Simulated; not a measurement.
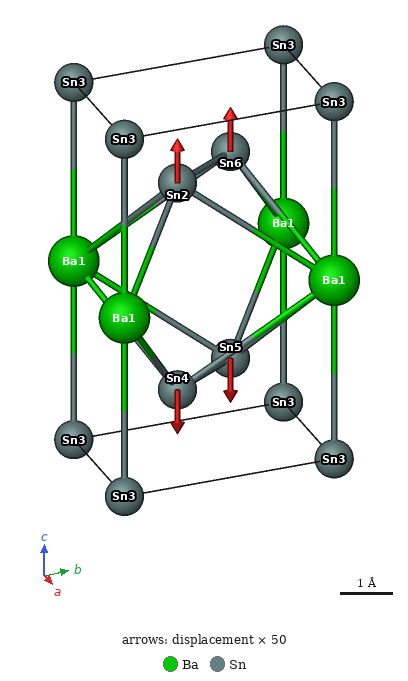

This is a relaxation of crystalline BaSn5 (set up in P6/mmm). The starting structure is drawn; red arrows show the displacements (the part carried along by the change of the cell is left out), 50 times their true length.

Style: ball-and-stick. Shown: the cell of the calculation, slightly off an axis.

Case: volume × 1.03, shape and atoms relaxed.

Level of theory: DFT PBEsol, scalar-relativistic, plane waves, PAW. Settings: plane-wave cutoff 420 eV; k-point mesh 12 × 12 × 6; occupations gaussian; smearing width 0.1 eV; no spin polarisation; cell relaxed at fixed volume; force threshold 0.01 eV/Å; at most 30 steps.

Question: Which element moves most?

Answer: Tin: up to 0.018 Å, against 0.000 Å for barium.

Question: Describe the change and its energy.

Answer: The largest moves relative to the cell, 0.018 Å, are those of Sn2, Sn4, Sn5 and Sn6. Sn4 goes along −c. Ba stays in place. The drawn cell changes at constant volume: a = b 5.387 → 5.373 Å (−0.3 %), c 7.127 → 7.164 Å (+0.5 %). Among the contacts that change: Sn2–Sn4 3.000 → 2.979 Å, Ba1–Sn3 3.563 → 3.582 Å, Ba1–Sn2 3.733 → 3.742 Å, Sn2–Sn6 3.110 → 3.102 Å. The space group stays P6/mmm (No. 191). After 2 accepted moves (3 points after the start) the energy has fallen by 0.6 meV per atom. Largest force component: 0.079 eV/Å at the start, 0.0017 eV/Å at the end. Pressure: −1.33 GPa at the start and −1.13 GPa at the end. At 1 point the geometry stayed and the basis and grid were re-selected for the new cell (energy shift of less than 0.05 meV per atom at most each time). The run took 60 s on 2 threads of Oxide Virtual Turin-like Processor (Zen 5) (shared host), peak memory 0.85 GiB.
